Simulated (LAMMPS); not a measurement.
# Cd₄Te₃Se: single-point calculation

The run: single-point calculation of Cd₄Te₃Se (R3m, 8 atoms in the cell). Method and program: classical potential CdTeSe.bop.table (style bop) (LAMMPS 22 Jul 2025 update 4).

The structure derives from a Materials Project entry. The geometry comes from this level: r2SCAN.

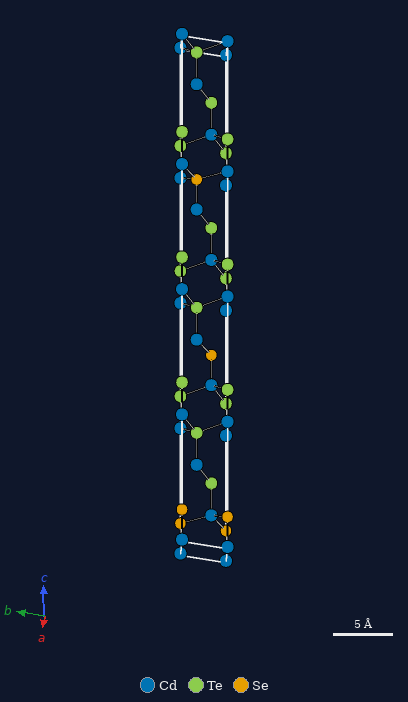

**Figure 1.** The structure (ball-and-stick view of the cell 3 times as large as that of the calculation, set on its symmetry axes, seen at an oblique angle). An atom can appear more than once, as a periodic image.

The input:
```
units metal
boundary p p p
atom_style atomic
read_data data.lmp
pair_style bop
pair_coeff * * CdTeSe.bop.table Cd Te Se
comm_modify cutoff 15.0
thermo_style custom step pe press pxx pyy pzz pyz pxz pxy vol fmax
thermo_modify format float %.8f
dump 1 all custom 1 dump.lmp id type x y z fx fy fz
dump_modify 1 sort id format float %.8f
run 0
```

File data.lmp:
```
crystal

8 atoms
3 atom types

0.0 15.12528178 xlo xhi
0.0 4.51266744 ylo yhi
0.0 3.93797309 zlo zhi
14.43641166 14.43641166 2.20375484 xy xz yz

Masses

1 112.4140
2 127.6000
3 78.9710

Atoms

1 1 43.83686327 6.69180830 3.92354142
2 1 11.16449365 1.70428826 0.99925839
3 1 22.04891115 3.36582218 1.97344905
4 1 32.94116857 5.02855289 2.94834141
5 2 8.36611361 1.27710845 0.74879430
6 2 19.26085151 2.94021781 1.72390867
7 2 30.15341409 4.60299510 2.69882835
8 3 41.21918339 6.29221283 3.68925059
```

Machine: 1 thread of Arm Neoverse V2, 24 GiB of memory available, shared host.

Launched with:
```bash
lmp -in in.lmp -log none -nocite
```

The program's output:
```
using 1 OpenMP thread(s) per MPI task
Reading data file ...
  triclinic box = (0 0 0) to (15.125282 4.5126674 3.9379731) with tilt (14.436412 14.436412 2.2037548)
WARNING: Triclinic box skew is large. LAMMPS will run inefficiently. (src/src/domain.cpp:221)
  1 by 1 by 1 MPI processor grid
  reading atoms ...
  8 atoms
  read_data CPU = 0.000 seconds
WARNING: No fixes with time integration, atoms won't move
Neighbor list info ...
  max neighbors/atom: 2000, page size: 100000
  master list distance cutoff = 6.649414
  ghost atom cutoff = 15
  binsize = 3.324707, bins = 14 3 2
  1 neighbor lists, perpetual/occasional/extra = 1 0 0
  (1) pair bop, perpetual
      attributes: full, newton on, ghost
      pair build: full/bin/ghost
      stencil: full/ghost/bin/3d
      bin: standard
Setting up Verlet run ...
  Unit style    : metal
  Current step  : 0
  Time step     : 0.001
Per MPI rank memory allocation (min/avg/max) = 9.537 | 9.537 | 9.537 Mbytes
   Step         PotEng         Press           Pxx            Pyy            Pzz            Pyz            Pxz            Pxy           Volume          Fmax
         0  -17.78615951 -14463.45095572 -14079.34229022 -14651.02924435 -14659.98133259 7.99694685 52.38828540 89.35153659 268.78779696 0.12103632
Loop time of 2.428e-06 on 1 procs for 0 steps with 8 atoms

41.2% CPU use with 1 MPI tasks x 1 OpenMP threads

MPI task timing breakdown:
Section |  min time  |  avg time  |  max time  |%varavg| %total
---------------------------------------------------------------
Pair    | 0          | 0          | 0          |   0.0 |  0.00
Neigh   | 0          | 0          | 0          |   0.0 |  0.00
Comm    | 0          | 0          | 0          |   0.0 |  0.00
Output  | 0          | 0          | 0          |   0.0 |  0.00
Modify  | 0          | 0          | 0          |   0.0 |  0.00
Other   |            | 2.428e-06  |            |       |100.00

Nlocal:              8 ave           8 max           8 min
Histogram: 1 0 0 0 0 0 0 0 0 0
Nghost:           5173 ave        5173 max        5173 min
Histogram: 1 0 0 0 0 0 0 0 0 0
Neighs:              0 ave           0 max           0 min
Histogram: 1 0 0 0 0 0 0 0 0 0
FullNghs:          230 ave         230 max         230 min
Histogram: 1 0 0 0 0 0 0 0 0 0

Total # of neighbors = 230
Ave neighs/atom = 28.75
Neighbor list builds = 0
Dangerous builds = 0
```

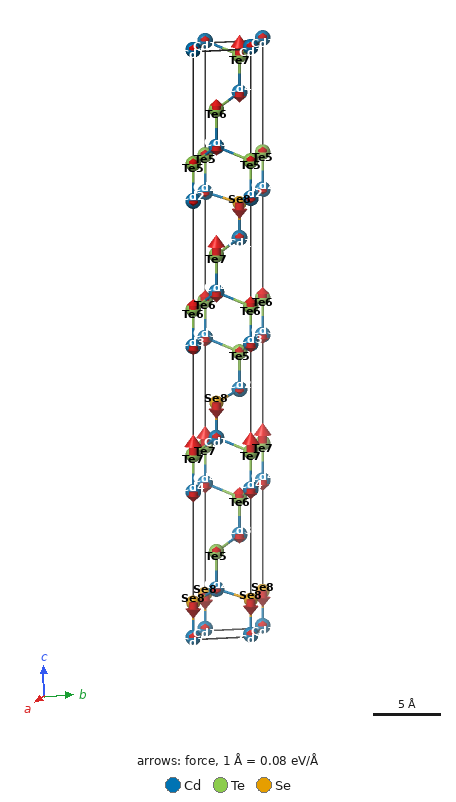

**Figure 2.** Forces on the atoms as red arrows (ball-and-stick view of the cell 3 times as large as that of the calculation, set on its symmetry axes, seen slightly off an axis; atoms are numbered from 1 in the order of the input). The largest act on Te7 (0.12 eV/Å); Se8 (0.10 eV/Å); Cd4 (0.06 eV/Å); Te6 (0.06 eV/Å), among others. The geometry is not a stationary point of this energy.

Summary:

| quantity | value |
| --- | --- |
| outcome | converged |
| space group (tolerance 0.01 Å) | R3m (160) |
| potential energy | −17.7862 eV |
| pressure | −1.45 GPa |
| largest force (length of the vector) | 0.123 eV/Å |
| peak memory | 0.037 GiB |

Time and hardware: the LAMMPS run behind this (8 atoms in its input) took 0.13 s on one thread of Arm Neoverse V2. The machine was shared with other jobs, which can slow a run.
